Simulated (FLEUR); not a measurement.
# Energy of Al₂Au along an even scaling of the cell

System: Al₂Au (Fm-3m, 3 atoms in the cell).
Method: Kohn-Sham DFT of a periodic cell, PBEsol, all-electron, no spin polarisation (FLEUR MaX-R8.1 (later development tree)).

The 7 runs differ only in the geometry, by an even scaling of the cell at fixed fractional positions. The structure derives from an entry of the Crystallography Open Database.

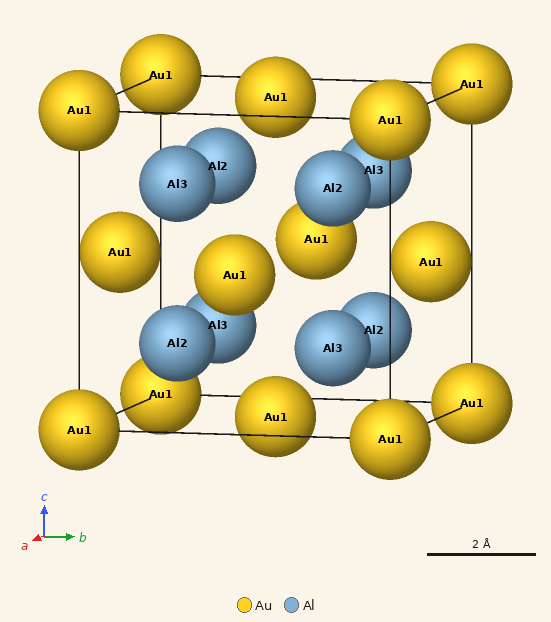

Figure 1. The structure of run 4 (spheres-only view of the cell 4 times as large as that of the calculation, set on its symmetry axes, seen slightly off an axis; atoms are numbered from 1 in the order of the input).

**Input of run 4**
```
<?xml version="1.0" encoding="UTF-8" standalone="no"?>
<fleurInput fleurInputVersion="0.39">
   <comment>
      Al2Au                                                                                               
   </comment>
   <calculationSetup>
      <cutoffs Kmax="4.73" Gmax="14.7" GmaxXC="14.7" numbands="0"/>
      <scfLoop itmax="60" minDistance="0.00001" maxIterBroyd="15" imix="Anderson" alpha="0.05" precondParam="0.0" spinf="2.0" sdNocoIR="T"/>
      <coreElectrons ctail="T" frcor="F" kcrel="0" coretail_lmax="0"/>
      <xcFunctional name="PBEs" relativisticCorrections="F"/>
      <magnetism jspins="1"/>
      <soc l_soc="F" theta="0.0" phi="0.0" spav="F"/>
      <expertModes spex="0" secvar="F"/>
      <geometryOptimization l_f="T" forcealpha="1.0" forcemix="BFGS" epsdisp="0.0005" epsforce="0.0002"/>
      <ldaU l_linMix="F" mixParam="0.05" spinf="1.0"/>
   </calculationSetup>
   <cell>
      <bzIntegration valenceElectrons="41.0" mode="hist" fermiSmearingEnergy="0.00183747">
         <kPointListSelection listName="default-1"/>
         <!-- k-points included here -->
         <xi:include xmlns:xi="http://www.w3.org/2001/XInclude" href="kpts.xml"> </xi:include>
      </bzIntegration>
      <!-- symmetry operations included here -->
      <xi:include xmlns:xi="http://www.w3.org/2001/XInclude" href="sym.xml"> </xi:include>
      <bulkLattice scale="1.0">
         <bravaisMatrix>
            <row-1>    0.0000000000000000     5.6691783737999994     5.6691783737999994</row-1>
            <row-2>    5.6691783737999994     0.0000000000000000     5.6691783737999994</row-2>
            <row-3>    5.6691783737999994     5.6691783737999994     0.0000000000000000</row-3>
         </bravaisMatrix>
      </bulkLattice>
   </cell>
   <atomSpecies>
      <species name="Gold (Au)" element="Au" atomicNumber="79">
         <mtSphere radius="2.34" gridPoints="801" logIncrement="0.017"/>
         <atomicCutoffs lmax="10" lnonsphr="10"/>
         <electronConfig flipSpins="F">
            <coreConfig>(1s1/2) (2s1/2) (2p1/2) (2p3/2) (3s1/2) (3p1/2) (3p3/2) (4s1/2) (3d3/2) (3d5/2) (4p1/2) (4p3/2) (4d3/2) (4d5/2) (4f5/2) (4f7/2)</coreConfig>
            <valenceConfig>(5s1/2) (5p1/2) (5p3/2) (6s1/2) (5d3/2) (5d5/2)</valenceConfig>
            <stateOccupation state="(6s1/2)" spinUp="0.500000" spinDown="0.500000"/>
         </electronConfig>
         <energyParameters s="6" p="6" d="5" f="5"/>
         <lo type="SCLO" l="0" n="5" eDeriv="0"/>
         <lo type="SCLO" l="1" n="5" eDeriv="0"/>
         <lo type="SCLO" l="1" n="5" eDeriv="1"/>
         <lo type="SCLO" l="2" n="5" eDeriv="2"/>
         <lo type="SCLO" l="3" n="5" eDeriv="2"/>
      </species>
      <species name="Aluminum (Al)" element="Al" atomicNumber="13">
         <mtSphere radius="2.07" gridPoints="705" logIncrement="0.016"/>
         <atomicCutoffs lmax="9" lnonsphr="9"/>
         <electronConfig flipSpins="F">
            <coreConfig>(1s1/2)</coreConfig>
            <valenceConfig>(2s1/2) (2p1/2) (2p3/2) (3s1/2) (3p1/2) (3p3/2)</valenceConfig>
            <stateOccupation state="(3p1/2)" spinUp="0.166667" spinDown="0.166667"/>
            <stateOccupation state="(3p3/2)" spinUp="0.333333" spinDown="0.333333"/>
         </electronConfig>
         <energyParameters s="3" p="3" d="3" f="4"/>
         <lo type="SCLO" l="0" n="2" eDeriv="0"/>
         <lo type="SCLO" l="1" n="2" eDeriv="0"/>
         <lo type="SCLO" l="2" n="3" eDeriv="2"/>
         <lo type="SCLO" l="3" n="4" eDeriv="2"/>
      </species>
   </atomSpecies>
   <atomGroups>
      <atomGroup species="Gold (Au)">
         <relPos label="                   1">.0000000000 .0000000000 .0000000000</relPos>
         <force calculate="T" relaxXYZ="TTT"/>
      </atomGroup>
      <atomGroup species="Aluminum (Al)">
         <relPos label="                   2">-1.000/4.000 -1.000/4.000 -1.000/4.000</relPos>
         <relPos label="                   3">1.000/4.000 1.000/4.000 1.000/4.000</relPos>
         <force calculate="T" relaxXYZ="TTT"/>
      </atomGroup>
   </atomGroups>
   <output dos="F" band="F" slice="F">
      <checks vchk="F" cdinf="F"/>
      <bandDOS minEnergy="-.5*Htr" maxEnergy="0.5*Htr" sigma="0.015" storeEVData="T"/>
      <vacuumDOS vacdos="F" integ="F" star="F" nstars="0" locx1="0.0" locy1="0.0" locx2="0.0" locy2="0.0" nstm="0" tworkf="0.0"/>
      <unfoldingBand unfoldBand="F" supercellX="1" supercellY="1" supercellZ="1"/>
      <plotting iplot="0" polar="F">
         <plot TwoD="T" vec1="  1.0  0.0  0.0" vec2="  0.0  1.0  0.0" vec3="  0.0  0.0  1.0" zero="  0.0  0.0  0.0" file="plot"/>
      </plotting>
      <chargeDensitySlicing numkpt="0" minEigenval="0.0" maxEigenval="0.0" nnne="0" pallst="F"/>
      <specialOutput eonly="F"/>
      <moessbauerParams electricFieldGradient="T" isomerShift="T" coreHyperfine="T" valenceHyperfine="T"/>
      <magneticCircularDichroism mcd="F" energyLo="-10.0" energyUp="0.0"/>
   </output>
  <!-- We include the file relax.xml here to enable relaxations (see documentation) -->
  <xi:include xmlns:xi="http://www.w3.org/2001/XInclude" href="relax.xml"> <xi:fallback/> </xi:include>
</fleurInput>
```

Command:
```bash
inpgen -f crystal.txt -profile fastHighL; fleur_MPI
```

Run 6 has the same physical settings and fractional positions; its lattice vectors (Å) are:
```
   0.000000    3.039478    3.039478
   3.039478    0.000000    3.039478
   3.039478    3.039478    0.000000
```

**Results, with one run withheld**

| run | volume per atom (Å³) | free energy per atom, from the lowest run given (meV) |
| --- | --- | --- |
| 1 | 16.920 | 26.69 |
| 2 | 17.280 | 11.51 |
| 3 | 17.640 | 2.86 |
| 4 | 18.000 | 0.00 |
| 5 | 18.360 | 2.28 |
| 6 | 18.720 | ? |
| 7 | 19.080 | 20.06 |

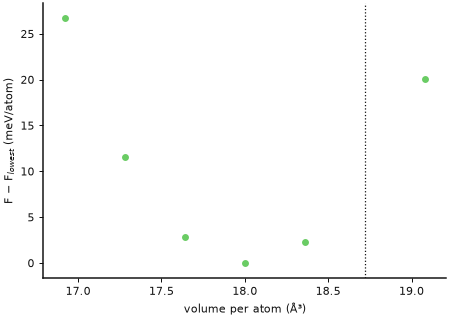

Figure 2. Free energy per atom of the runs given; the dotted line marks run 6.

Estimate the energy of run 6 from the others.

A cubic polynomial in V^(−2/3) (the Birch–Murnaghan form), fitted to the 6 runs given, misses them by under 0.01 meV per atom. With x = V^(−2/3) − 0.14637 Å⁻², it reads F = 0.48012 + 1153.4 x + 6.8612e+05 x² + 2.1421e+06 x³ (meV per atom). At run 6 it gives 9.14 meV per atom, and the run itself gives 9.14. The fit has its minimum at 18.013 Å³ per atom, where V d²F/dV² gives 114 GPa: the bulk modulus at this level, since symmetry fixes the shape and the positions.

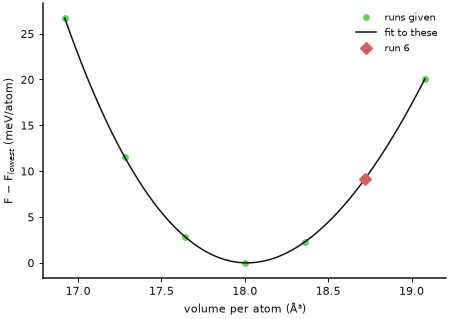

Figure 3. The fit and the withheld run.

**Output (run 6)**
```
Welcome to FLEUR        (www.flapw.de)
      MaX-Release 8.1          (www.max-centre.eu)

 ========== k-point set info ==========
 Selected k-point list: default-1
 k-point list type: mesh
 8 x 8 x 8
 Number of k points: 29

 ------------Calculation Setup---------------------------
 Number of MPI-tasks      :            1
 Number of PE/node        :            1
 Number of OMP-threads    :            1
 Most efficient MPI parallelization for:
           1          29
 Additional eigenvalue parallelization possible
 Number of basis functions:          805
 Approximate size of matrices (H+S) per k-point:         0.010 GB
 --------------------------------------------------------

 Iteration:     1   Distance:      16.15333616 me/bohr^3

 Iteration:     2   Distance:      13.45927428 me/bohr^3

 Iteration:     3   Distance:       5.49857542 me/bohr^3

 Iteration:     4   Distance:       4.59960915 me/bohr^3

 Iteration:     5   Distance:       1.73709844 me/bohr^3

 Iteration:     6   Distance:       0.87483984 me/bohr^3

 Iteration:     7   Distance:       0.19268319 me/bohr^3

 Iteration:     8   Distance:       0.06330990 me/bohr^3

 Iteration:     9   Distance:       0.10947619 me/bohr^3

 Iteration:    10   Distance:       0.01766424 me/bohr^3

 Iteration:    11   Distance:       0.00533727 me/bohr^3

 Iteration:    12   Distance:       0.00185155 me/bohr^3

 Iteration:    13   Distance:       0.00017375 me/bohr^3

 Iteration:    14   Distance:       0.00015463 me/bohr^3

 Iteration:    15   Distance:       0.00000560 me/bohr^3

 ********************************************************************
 Run finished successfully
 Stop message:
   all done
 ********************************************************************
```

Notes: Spin–orbit coupling is left out, which matters for Au.

Wall-clock times with 3 atoms in the input: PBEsol equation of state (6 runs), 52 to 62 s each; PBEsol single point, 86 s. They ran on one thread of Intel Xeon 6975P-C (Granite Rapids). This isn't a like-for-like benchmark. The hosts were shared, so the times are rough.
